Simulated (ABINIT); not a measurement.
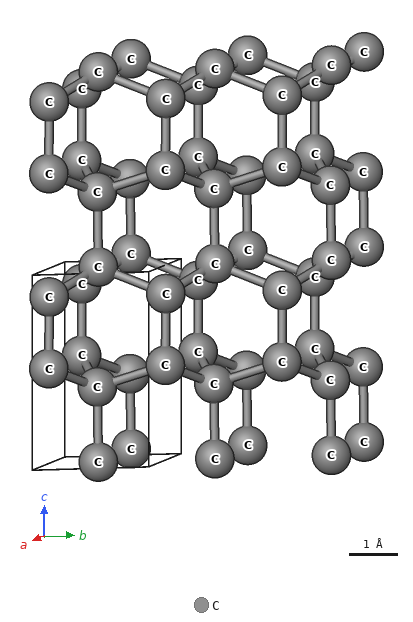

Fig. 1: The structure as given in the input (ball-and-stick view of the cell of the calculation, repeated 2 × 3 × 2, seen slightly off an axis). Near neighbours in the crystal (not all of them lie inside the picture): C has 4 C at 1.49 to 1.58 Å.

**Run report: C, single-point calculation**

System: C (P1, 4 atoms in the cell).
Method: Kohn-Sham DFT of a periodic cell, PBE, JTH PAW PBE v2.0, no spin polarisation (ABINIT 10.8.3).

The structure derives from an entry of the Crystallography Open Database.

### Input
```
# Pseudopotentials
pp_dirpath "./"
pseudos "C.GGA_PBE-JTH.xml"

# Structure
acell 2.5221 2.5221 4.1186 Angstrom
rprim
     1.0000000000     0.0000000000     0.0000000000
    -0.5000000000     0.8660254038     0.0000000000
     0.0000000000     0.0000000000     1.0000000000
ntypat 1
znucl 6
natom 4
typat 1 1 1 1
xcart
     2.3419960465     1.3669396653     7.2154177125
    -0.0524935859     2.6711654141     3.4004974631
     2.4046699756     1.3683843060     4.3650400943
    -0.0206728644     2.7238865444     0.4112784438
chkprim 0
chksymtnons 0
tolsym 1.0e-6

# Plane-wave basis
ecut 19.0
pawecutdg 38.0
pawovlp 30

# k points
kptopt 1
ngkpt 12 12 7
nshiftk 1
shiftk 0.0 0.0 0.0

# Exchange and correlation
ixc 11

# Bands and occupations
nband 12
occopt 3
tsmear 0.05 eV

# SCF cycle
nstep 100
tolvrs 1.0e-9

# Output
iomode 3
prtwf 0
prteig 0
prtebands 0
enunit 2
prtden 1
prtvha 1
prtvclmb 1
prtpot 1
```

Run on 1 thread of Intel Xeon @ 2.70GHz, 189 GiB of memory available, shared host.

Run as:
```bash
abinit run.abi > log 2>&1
```

### Output
```
.Version 10.8.3 of ABINIT
 Symmetries : space group P1 (#  1); Bravais aP (primitive triclinic)
================================================================================
 Values of the parameters that define the memory need of the present run
     intxc =       0    ionmov =       0      iscf =      17    lmnmax =       8
     lnmax =       4     mgfft =      32  mpssoang =       2    mqgrid =    3001
     natom =       4  nloc_mem =       2    nspden =       1   nspinor =       1
    nsppol =       1      nsym =       1    n1xccc =       1    ntypat =       1
    occopt =       3   xclevel =       2
       mpw =         618          nfft =       12800          nkpt =         506
 PAW method is used; the additional fine FFT grid is defined by:
   mgfftf=        45    nfftf =     40500
================================================================================
================================================================================

--------------------------------------------------------------------------------
------------- Echo of variables that govern the present computation ------------
--------------------------------------------------------------------------------
 -outvars: echo values of preprocessed input variables --------
            acell      4.7660782622E+00  4.7660782622E+00  7.7830260222E+00 Bohr
              amu      1.20110000E+01
          chkprim           0
      chksymtnons           0
             ecut      1.90000000E+01 Hartree
           enunit           2
                       outvar_i_n : Printing only first  50 k-points.
              ixc          11
                       outvar_i_n : Printing only first  50 k-points.
         kptrlatt       12    0    0      0   12    0      0    0    7
          kptrlen      5.44811822E+01
            natom           4
            nband          12
            ngfft          20      20      32
          ngfftdg          30      30      45
             nkpt         506
            nstep         100
             nsym           1
           ntypat           1
                       prtocc : prtvol=0, do not print more k-points.
           occopt           3
        pawecutdg      3.80000000E+01 Hartree
          pawovlp      3.0000000000E+01
         pawxcdev           0
        prtebands           0
           prteig           0
           prtpot           1
         prtvclmb           1
           prtvha           1
            prtwf           0
            rprim      1.0000000000E+00  0.0000000000E+00  0.0000000000E+00
                      -5.0000000000E-01  8.6602540380E-01  0.0000000000E+00
                       0.0000000000E+00  0.0000000000E+00  1.0000000000E+00
          spgroup           1
           tolsym      1.00000000E-06
           tolvrs      1.00000000E-09
           tsmear      1.83746611E-03 Hartree
            typat      1  1  1  1
           useylm           1
                       outvars : Printing only first  50 k-points.
           xangst      1.2393309350E+00  7.2335331907E-01  3.8182346180E+00
                      -2.7778409358E-02  1.4135198627E+00  1.7994657620E+00
                       1.2724965500E+00  7.2411779000E-01  2.3098797410E+00
                      -1.0939608717E-02  1.4414186834E+00  2.1763917965E-01
            xcart      2.3419960465E+00  1.3669396653E+00  7.2154177125E+00
                      -5.2493585900E-02  2.6711654141E+00  3.4004974631E+00
                       2.4046699756E+00  1.3683843060E+00  4.3650400943E+00
                      -2.0672864400E-02  2.7238865444E+00  4.1127844380E-01
             xred      6.5697599955E-01  3.3117499978E-01  9.2707099937E-01
                       3.1256399979E-01  6.4715599956E-01  4.3691199971E-01
                       6.7030099954E-01  3.3152499978E-01  5.6084099962E-01
                       3.2562699978E-01  6.5992899953E-01  5.2842999963E-02
            znucl        6.00000

================================================================================

 chkinp: Checking input parameters for consistency.

================================================================================
== DATASET  1 ==================================================================

--- !DatasetInfo
iteration_state: {dtset: 1, }
dimensions: {natom: 4, nkpt: 506, mband: 12, nsppol: 1, nspinor: 1, nspden: 1, mpw: 618, }
cutoff_energies: {ecut:  19.0, pawecutdg:  38.0, }
electrons: {nelect:   1.60000000E+01, charge:   0.00000000E+00, occopt:   3.00000000E+00, tsmear:   1.83746611E-03, }
meta: {optdriver: 0, ionmov: 0, optcell: 0, iscf: 17, paral_kgb: 0, }
...

 Exchange-correlation functional for the present dataset will be:
  GGA: Perdew-Burke-Ernzerhof functional - ixc=11
  J.P.Perdew, K.Burke, M.Ernzerhof, PRL 77, 3865 (1996)

 Real(R)+Recip(G) space primitive vectors, cartesian coordinates (Bohr,Bohr^-1):
 R(1)=  4.7660783  0.0000000  0.0000000  G(1)=  0.2098161  0.1211374  0.0000000
 R(2)= -2.3830391  4.1275449  0.0000000  G(2)=  0.0000000  0.2422748  0.0000000
 R(3)=  0.0000000  0.0000000  7.7830260  G(3)=  0.0000000  0.0000000  0.1284847
 Unit cell volume ucvol=  1.5310926E+02 bohr^3
 Angles (23,13,12)=  9.00000000E+01  9.00000000E+01  1.20000000E+02 degrees

 Coarse grid specifications (used for wave-functions):

 getcut: wavevector=  0.0000  0.0000  0.0000  ngfft=  20  20  32
         ecut(hartree)=     19.000   => boxcut(ratio)=   2.09536

 Fine grid specifications (used for densities):

 getcut: wavevector=  0.0000  0.0000  0.0000  ngfft=  30  30  45
         ecut(hartree)=     38.000   => boxcut(ratio)=   2.03726

--- Pseudopotential description ------------------------------------------------
- pspini: atom type   1  psp file is ./C.GGA_PBE-JTH.xml
 Pseudopotential format is: paw10
 basis_size (lnmax)=  4 (lmn_size=  8), orbitals=   0   0   1   1
 Spheres core radius: rc_sph= 1.50736703
 Shapefunction is SIN type: shapef(r)=[sin(pi*r/rshp)/(pi*r/rshp)]**2
 Radius for shape functions =  1.30052589
 Compensation charge density is not taken into account in XC energy/potential

   2.79953365E+02                                ecore*ucvol(ha*bohr**3)
--------------------------------------------------------------------------------

================================================================================

--- !BeginCycle
iteration_state: {dtset: 1, }
solver: {iscf: 17, nstep: 100, nline: 4, wfoptalg: 10, }
tolerances: {tolvrs: 1.00E-09, }
...

     iter   Etot(hartree)      deltaE(h)  residm     nres2
 ETOT  1  -22.959285735105    -2.296E+01 2.267E-01 1.648E+01
 ETOT  2  -22.965369935540    -6.084E-03 2.644E-02 1.944E+00
 ETOT  3  -22.961388276237     3.982E-03 4.009E-03 3.573E-02
 ETOT  4  -22.961567071571    -1.788E-04 2.074E-03 3.377E-03
 ETOT  5  -22.961579519659    -1.245E-05 1.267E-03 1.784E-04
 ETOT  6  -22.961580054201    -5.345E-07 7.829E-04 1.306E-05
 ETOT  7  -22.961580180844    -1.266E-07 5.630E-04 1.076E-06
 ETOT  8  -22.961580179725     1.119E-09 4.530E-04 3.956E-08
 ETOT  9  -22.961580180086    -3.606E-10 4.563E-04 3.289E-09
 ETOT 10  -22.961580180097    -1.092E-11 3.036E-04 1.662E-10

 At SCF step   10       nres2   =  1.66E-10 < tolvrs=  1.00E-09 =>converged.

 Cartesian components of stress tensor (hartree/bohr^3)
  sigma(1 1)=  1.30525458E-04  sigma(3 2)=  2.34418811E-05
  sigma(2 2)=  2.04507528E-04  sigma(3 1)=  5.79036954E-05
  sigma(3 3)= -7.11425919E-04  sigma(2 1)= -3.14232758E-05

--- !ResultsGS
iteration_state: {dtset: 1, }
comment   : Summary of ground state results
lattice_vectors:
- [  4.7660783,   0.0000000,   0.0000000, ]
- [ -2.3830391,   4.1275449,   0.0000000, ]
- [  0.0000000,   0.0000000,   7.7830260, ]
lattice_lengths: [   4.76608,    4.76608,    7.78303, ]
lattice_angles: [ 90.000,  90.000, 120.000, ] # degrees, (23, 13, 12)
lattice_volume:   1.5310926E+02
convergence: {deltae: -1.092E-11, res2:  1.662E-10, residm:  3.036E-04, diffor: null, }
etotal    :  -2.29615802E+01
entropy   :   0.00000000E+00
fermie    :   4.38708196E-01
cartesian_stress_tensor: # hartree/bohr^3
- [  1.30525458E-04,  -3.14232758E-05,   5.79036954E-05, ]
- [ -3.14232758E-05,   2.04507528E-04,   2.34418811E-05, ]
- [  5.79036954E-05,   2.34418811E-05,  -7.11425919E-04, ]
pressure_GPa:   3.6913E+00
xred      :
- [  6.5698E-01,   3.3117E-01,   9.2707E-01,  C]
- [  3.1256E-01,   6.4716E-01,   4.3691E-01,  C]
- [  6.7030E-01,   3.3152E-01,   5.6084E-01,  C]
- [  3.2563E-01,   6.5993E-01,   5.2843E-02,  C]
cartesian_forces: # hartree/bohr
- [  1.04926755E-02,  -5.95456778E-03,   2.21849578E-02, ]
- [  2.80804032E-02,   2.66145618E-02,  -2.37592088E-02, ]
- [ -3.00649628E-02,  -2.34367348E-02,  -1.53719060E-02, ]
- [ -8.50811590E-03,   2.77674074E-03,   1.69461571E-02, ]
force_length_stats: {min:   1.91643044E-02, max:   4.54020258E-02, mean:   3.27307044E-02, }
...

 Integrated electronic density in atomic spheres:
 ------------------------------------------------
 Atom  Sphere_radius  Integrated_density
    1        1.50737          2.68067119
    2        1.50737          2.64654828
    3        1.50737          2.67685044
    4        1.50737          2.64531480

================================================================================

 ----iterations are completed or convergence reached----

 Mean square residual over all n,k,spin=   35.664E-08; max=  30.365E-05
 reduced coordinates (array xred) for    4 atoms
       0.656975999550      0.331174999781      0.927070999371
       0.312563999795      0.647155999556      0.436911999705
       0.670300999541      0.331524999782      0.560840999615
       0.325626999780      0.659928999535      0.052842999963
 rms dE/dt=  1.0964E-01; max dE/dt=  1.8474E-01; dE/dt below (all hartree)
    1      -0.050156178743      0.049539966197     -0.172839961630
    2      -0.133980665300     -0.042978333707      0.184744682630
    3       0.143144699872      0.025047955281      0.119466086299
    4       0.040403080235     -0.031778530800     -0.132066239402

 cartesian coordinates (angstrom) at end:
    1      1.23933093499195     0.72335331906540     3.81823461801052
    2     -0.02777840935801     1.41351986273505     1.79946576198521
    3      1.27249654996692     0.72411779000127     2.30987974101439
    4     -0.01093960871715     1.44141868340393     0.21763917964696

 cartesian forces (hartree/bohr) at end:
    1      0.01049267553084    -0.00595456777778     0.02218495776738
    2      0.02808040320678     0.02661456181804    -0.02375920883850
    3     -0.03006496284260    -0.02343673477733    -0.01537190598924
    4     -0.00850811589502     0.00277674073707     0.01694615706035
 frms,max,avg= 1.9907741E-02 3.0064963E-02   3.090E-05  2.807E-05  2.234E-05 h/b

 cartesian forces (eV/Angstrom) at end:
    1      0.53955506951975    -0.30619618626924     1.14079639604739
    2      1.44395238944080     1.36857579458844    -1.22174764090579
    3     -1.54600254901387    -1.20516535796203    -0.79045518755429
    4     -0.43750490994668     0.14278574964283     0.87140643241269
 frms,max,avg= 1.0236972E+00 1.5460025E+00   1.589E-03  1.444E-03  1.149E-03 e/A
 length scales=  4.766078262152  4.766078262152  7.783026022164 bohr
              =  2.522100000000  2.522100000000  4.118600000000 angstroms
 Fermi (or HOMO) energy (hartree) =   0.43871   Average Vxc (hartree)=  -0.48993
 Eigenvalues (hartree) for nkpt= 506  k points:
 kpt#   1, nband= 12, wtk=  0.00099, kpt=  0.0000  0.0000  0.0000 (reduced coord)
  -0.41463   -0.19958   -0.11609    0.25405    0.27590    0.36414    0.38222    0.40052
   0.54670    0.57199    0.60168    0.66565
      occupation numbers for kpt#   1
   2.00000    2.00000    2.00000    2.00000    2.00000    2.00000    2.00000    2.00000
   0.00000    0.00000    0.00000    0.00000
 prteigrs : prtvol=0 or 1, do not print more k-points.

 Fermi (or HOMO) energy (eV) =  11.93786   Average Vxc (eV)= -13.33173
 Eigenvalues (   eV  ) for nkpt= 506  k points:
 kpt#   1, nband= 12, wtk=  0.00099, kpt=  0.0000  0.0000  0.0000 (reduced coord)
 -11.28276   -5.43094   -3.15899    6.91306    7.50767    9.90873   10.40066   10.89881
  14.87643   15.56476   16.37243   18.11318
 prteigrs : prtvol=0 or 1, do not print more k-points.

--- !EnergyTerms
iteration_state     : {dtset: 1, }
comment             : Components of total free energy in Hartree
kinetic             :  1.38582972622532E+01
hartree             :  1.99076764890270E+00
xc                  : -8.69053973954301E+00
Ewald energy        : -2.55154700341233E+01
psp_core            :  1.82845483873697E+00
local_psp           : -9.48472996031291E+00
PAW spherical_terms :  3.05163486484203E+00
internal            : -2.29615851192443E+01
'-kT*entropy'       : -7.45161128063917E-14
total_energy        : -2.29615851192444E+01
total_energy_eV     : -6.24816561499729E+02
...

--- !EnergyTermsDC
iteration_state     : {dtset: 1, }
comment             : '"Double-counting" decomposition of free energy'
band_energy         :  7.40798754625783E-01
Ewald energy        : -2.55154700341233E+01
psp_core            :  1.82845483873697E+00
xc_dc               : -1.65569157332789E+00
PAW spherical_terms :  1.64032783399199E+00
internal            : -2.29615801800965E+01
'-kT*entropy'       : -7.45161128063917E-14
total_energy_dc     : -2.29615801800965E+01
total_energy_dc_eV  : -6.24816427098669E+02
...

--- !EnergyTermsWithPAWCore
iteration_state     : {dtset: 1, }
comment             : 'Components of total free energy, including PAW core contributions'
Total energy        : -1.52389253740366E+02
Total energy DC     : -1.52389248801218E+02
Total energy (eV)   : -4.14672284326591E+03
Total energy DC (eV): -4.14672270886485E+03
...

 Cartesian components of stress tensor (hartree/bohr^3)
  sigma(1 1)=  1.30525458E-04  sigma(3 2)=  2.34418811E-05
  sigma(2 2)=  2.04507528E-04  sigma(3 1)=  5.79036954E-05
  sigma(3 3)= -7.11425919E-04  sigma(2 1)= -3.14232758E-05

-Cartesian components of stress tensor (GPa)         [Pressure=  3.6913E+00 GPa]
- sigma(1 1)=  3.84019155E+00  sigma(3 2)=  6.89683952E-01
- sigma(2 2)=  6.01681921E+00  sigma(3 1)=  1.70358553E+00
- sigma(3 3)= -2.09308732E+01  sigma(2 1)= -9.24504693E-01

== END DATASET(S) ==============================================================
================================================================================

 -outvars: echo values of variables after computation  --------
            acell      4.7660782622E+00  4.7660782622E+00  7.7830260222E+00 Bohr
           etotal     -2.2961580180E+01
            fcart      1.0492675531E-02 -5.9545677778E-03  2.2184957767E-02
                       2.8080403207E-02  2.6614561818E-02 -2.3759208838E-02
                      -3.0064962843E-02 -2.3436734777E-02 -1.5371905989E-02
                      -8.5081158950E-03  2.7767407371E-03  1.6946157060E-02
            rprim      1.0000000000E+00  0.0000000000E+00  0.0000000000E+00
                      -5.0000000000E-01  8.6602540380E-01  0.0000000000E+00
                       0.0000000000E+00  0.0000000000E+00  1.0000000000E+00
           strten      1.3052545762E-04  2.0450752824E-04 -7.1142591938E-04
                       2.3441881060E-05  5.7903695408E-05 -3.1423275825E-05
           xangst      1.2393309350E+00  7.2335331907E-01  3.8182346180E+00
                      -2.7778409358E-02  1.4135198627E+00  1.7994657620E+00
                       1.2724965500E+00  7.2411779000E-01  2.3098797410E+00
                      -1.0939608717E-02  1.4414186834E+00  2.1763917965E-01
             xred      6.5697599955E-01  3.3117499978E-01  9.2707099937E-01
                       3.1256399979E-01  6.4715599956E-01  4.3691199971E-01
                       6.7030099954E-01  3.3152499978E-01  5.6084099962E-01
                       3.2562699978E-01  6.5992899953E-01  5.2842999963E-02
 Calculation completed.
```

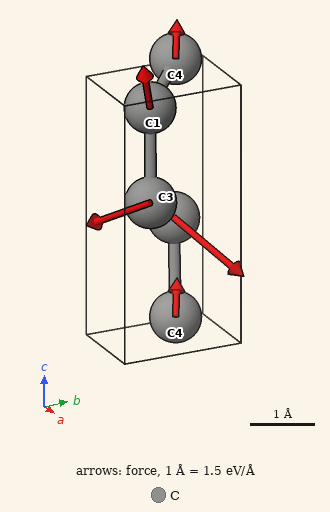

Fig. 2: Forces on the atoms as red arrows (ball-and-stick view of the cell of the calculation, seen slightly off an axis; atoms are numbered from 1 in the order of the input). The largest act on C2 (2.33 eV/Å); C3 (2.11 eV/Å); C1 (1.30 eV/Å); C4 (0.99 eV/Å). The geometry is not a stationary point of this energy.

### Results in brief

```csv
quantity,value
outcome,converged
space group (tolerance 0.01 Å),P1 (1)
electrons treated,16
free energy,−624.8164 eV
Fermi energy,11.938 eV
gap on the k-point mesh,3.00 eV
pressure,3.69 GPa
largest force (length of the vector),2.335 eV/Å
wall time,2 min
peak memory,0.19 GiB
```
